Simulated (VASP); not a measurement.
System: HgSe.

```
Hg Se
1.0
     2.90461   -2.90461    0.00000
     2.90461    2.90461    0.00000
     0.00000    0.00000    5.92541
Hg Se
2 2
Direct
  0.00000 0.00000 0.00000
  0.50000 0.50000 0.50000
  0.50000 0.50000 0.00000
  0.00000 0.00000 0.50000
```

Space group I4/mmm; a structure from a database of computed crystals, not necessarily the ambient phase; changed on purpose from its base cell (strain = 0.02).

The calculation used Kohn-Sham DFT of a periodic cell, PBE, VASP PAW PBE potentials, recommended (VASP).

> Predict the valence pseudo-density and electron localisation function between the atoms.

Hg–Se (2.90 Å): ρ at the midpoint is about 0.26 e/Å³; the ELF is about 0.30 at the midpoint.

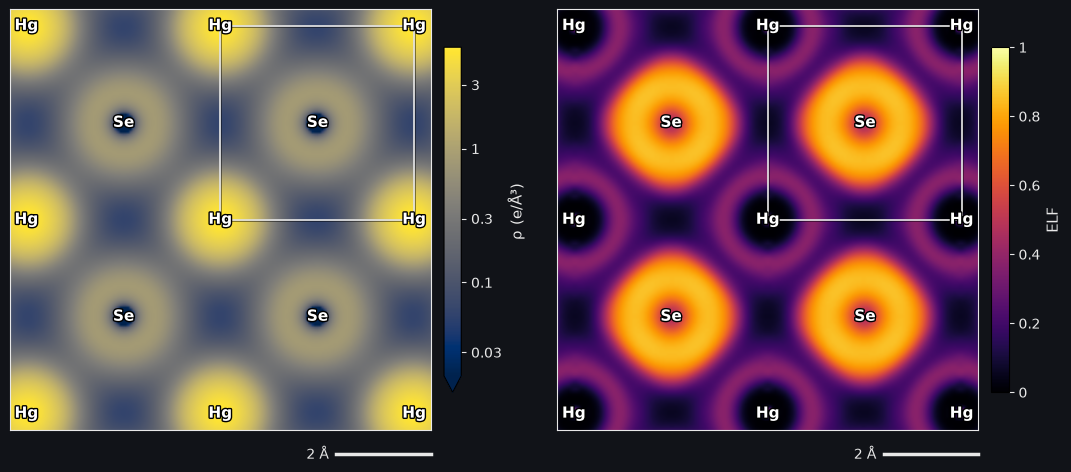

Computed valence pseudo-density and electron localisation function on the (001) plane of the conventional cell, in this order. 

Cost: the PBE single point behind this (2 atoms in its input) took 48 s (wall time) on one MPI rank of Intel Xeon Platinum 8175M (Skylake/Cascade Lake). Command: `mpirun -np 1 vasp_std > vasp.out`. The host was shared with other jobs, which can slow a run.
